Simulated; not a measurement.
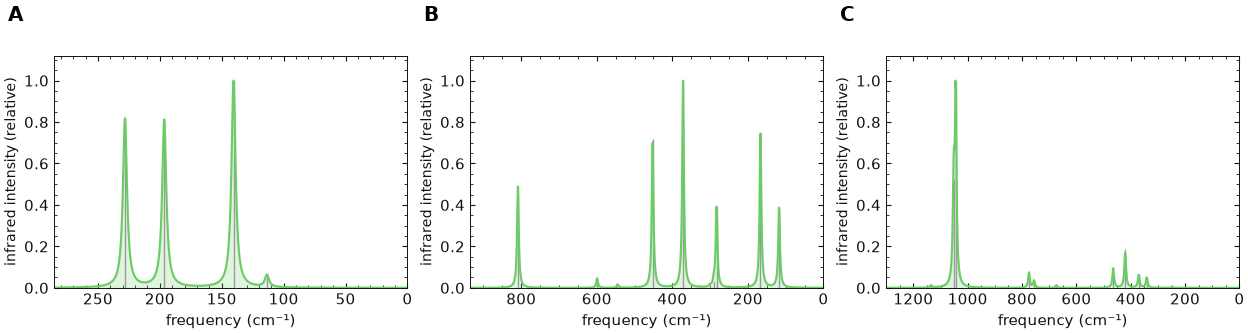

Each panel shows the infrared spectrum of the zone-centre phonons for one of these solids: CaYAlO₄, I4mm (No. 107), 11.1 Å³/atom; Na₃P, P6_3/mmc (No. 194), 23.0 Å³/atom; SiO₂, P3_121 (No. 152), 12.9 Å³/atom.

Calculation: perturbation theory at the zone centre of a relaxed insulator, optical modes (intensities summed over a level), dielectric tensors and Born charges, a negative frequency is imaginary, spin-unpolarised plane waves. Level: PBEsol.

Match the panels to the solids.

Answer. A is Na₃P (strongest line at 140.5, highest clear line at 228.2 cm⁻¹); B is CaYAlO₄ (strongest line at 371.7, highest clear line at 808.9 cm⁻¹); C is SiO₂ (strongest line at 1044.1, highest clear line at 1051.5 cm⁻¹).

For Na₃P, limits of the calculation: field response not settled on the k mesh.

Run times: 3 timed runs behind this (PBEsol phonon) took 1.8 to 13 min of wall time each, on 2 threads of AMD EPYC 7R13 (Zen 3). The hosts were shared, and the program was a development build.
